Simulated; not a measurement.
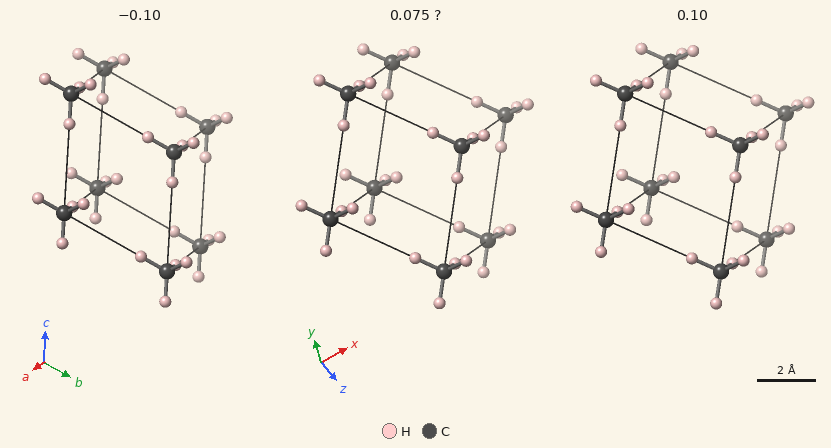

A scan of a crystal of H4C (I-43m): the cell is strained along x alone, with the atoms kept at their fractional coordinates. x, y and z are the Cartesian axes of the input. The picture is a ball-and-stick view of the cell of the calculation, seen slightly off an axis.

Computed with DFT LDA, scalar-relativistic, plane waves, PAW. (plane-wave cutoff 420 eV; k-point mesh 6 × 6 × 6; occupations gaussian; smearing width 0.05 eV; no spin polarisation). Energies (free energies at the smearing named) are counted from the cell as listed in its source, which wasn't relaxed.

| strain | ΔE (meV/atom) |
| --- | --- |
| −0.1000 | 31.5 |
| −0.0750 | 18.5 |
| −0.0500 | 9.0 |
| −0.0250 | 2.8 |
| 0.0000 | 0.0 |
| 0.0250 | 0.4 |
| 0.0500 | 4.0 |
| 0.0750 | ? |
| 0.0875 | 15.2 |
| 0.1000 | 20.4 |

**Estimate the missing energy from the other rows, and compare with the calculation.**

A straight line between the two neighbours gives 11.5 meV/atom. A cubic through the four nearest rows (0.0250, 0.0500, 0.0875, 0.1000) gives, with Lagrange weights, (−0.0667)(0.4) + (0.3333)(4.0) + (1.0667)(15.2) + (−0.3333)(20.4) = 10.7 meV/atom. The calculation gives 10.7 meV/atom, so the cubic is right to the digits shown and the straight line 0.8 meV/atom too high, as the curve bends upwards here.

The whole profile:

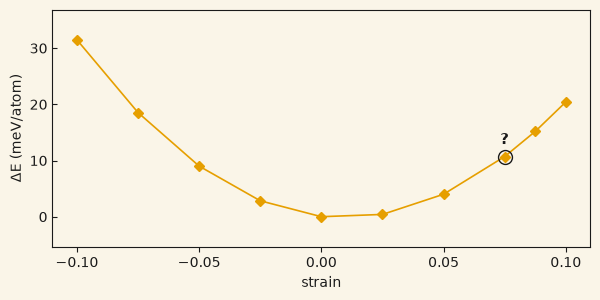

Cost: 10 of the runs behind this (LDA single point; inputs of 5 atoms) took 0.74 to 1.4 s of wall time each (median 0.82 s), on one thread (processor not recorded). Launch command: `dft run input.yaml --threads 1 --pin off --max-ram 1228MiB --backend cpu --events-out ev --progress --plain --runs-dir out`. The program was a development build.
